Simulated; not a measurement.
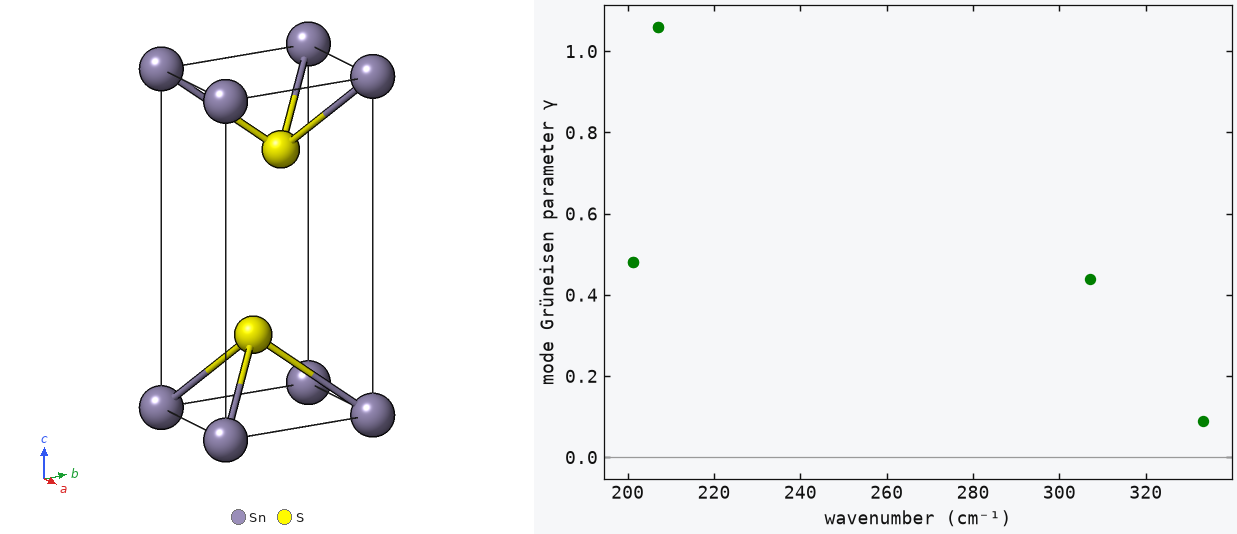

The picture above shows the mode Grüneisen parameters against frequency for SnS₂, space group P-3m1 (No. 164). The cell is drawn beside the plot.

The given structure:
```
CELL_PARAMETERS angstrom
3.66928 0.00000 0.00000
-1.83464 3.17769 0.00000
0.00000 0.00000 5.80626
ATOMIC_POSITIONS crystal
Sn 0.00000 0.00000 0.00000
S 0.66667 0.33333 0.25460
S 0.33333 0.66667 0.74540
```

How it was computed, with an electronic-structure code: mode Grüneisen parameters, minus d ln(frequency) over d ln(volume), from cells at 0.98 and 1.02 times the rest volume with shape and atoms relaxed, modes matched by rank; plane waves with PAW datasets, Γ-centred k mesh. Level: PBE with D3(BJ), no spin polarisation.

wave cutoff 420 eV; k mesh 12×12×6; occupations fixed; phonon method linear response; q mesh 1×1×1.

### What range do the mode Grüneisen parameters cover, and does any mode soften under pressure?

They run from 0.09 to 1.06; none is negative, so every mode shown stiffens under compression.

Caveats: response not fully shown to be converged on the k mesh.

The computed values:

```csv
at,frequency (cm⁻¹),γ
(0 0 0),201.2,0.48
(0 0 0),201.2,0.48
(0 0 0),207.1,1.06
(0 0 0),207.1,1.06
(0 0 0),307.1,0.44
(0 0 0),333.3,0.09
```

Timing: 6 timed runs behind this took 7.4 s to 4.2 min of wall time each (median 2.1 min), on one thread of AMD EPYC 9R45 (Zen 5) or Intel Xeon Platinum 8488C (Sapphire Rapids). The hosts were shared, so the times are rough. The program was a development build.
